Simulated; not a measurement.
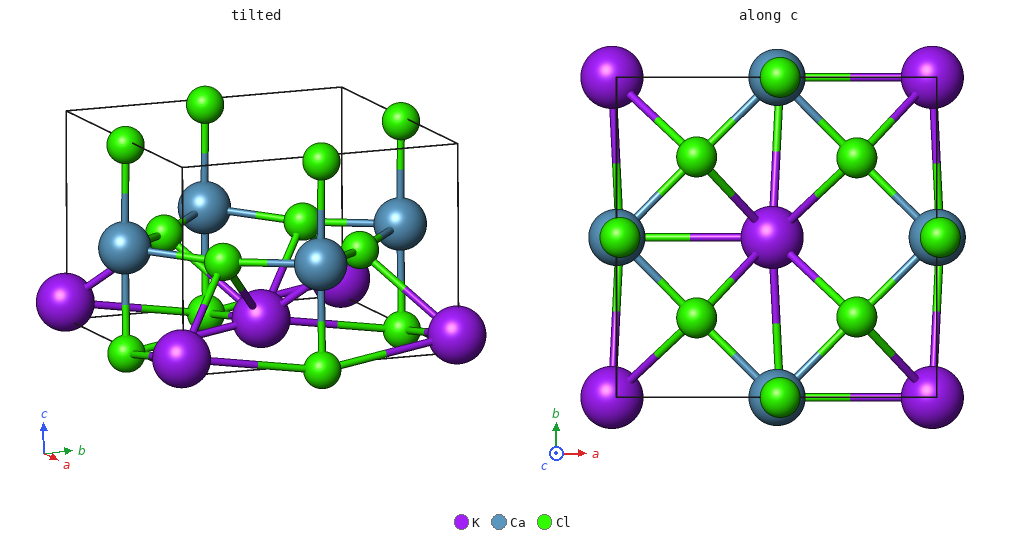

The image is a ball-and-stick drawing of a crystal, viewed slightly off an axis and along the c axis. The wireframe shows the conventional unit cell.

KCaCl3, space group Cm (No. 8), a = 7.59 Å, b = 7.59 Å, c = 5.40 Å, α = 90.00°, β = 90.60°, γ = 90.00°.

Theory: DFT, HSE06, plane waves, PAW. Numerical settings: a 420 eV plane-wave basis, k-points about 0.29 Å⁻¹ apart, no spin polarisation.

**What is the band gap, if any?**

An insulator at this level, with a gap of 6.14 eV, indirect; the smallest direct gap is 6.44 eV.

**Would the cell expand or shrink if it could?**

The computed pressure is 0.4 GPa (compressed: it would expand).

Origin of the cell: a structure listed in the Materials Project. Earlier steps of the study may have refined or changed the cell and positions. It was run through an electronic-structure code as a DFT input.

The HSE06 single point behind this (5 atoms in its input) needed 78 s on 4 threads of Arm Neoverse V2, with a peak memory of 3.2 GiB. The host was shared, and the program was a development build.
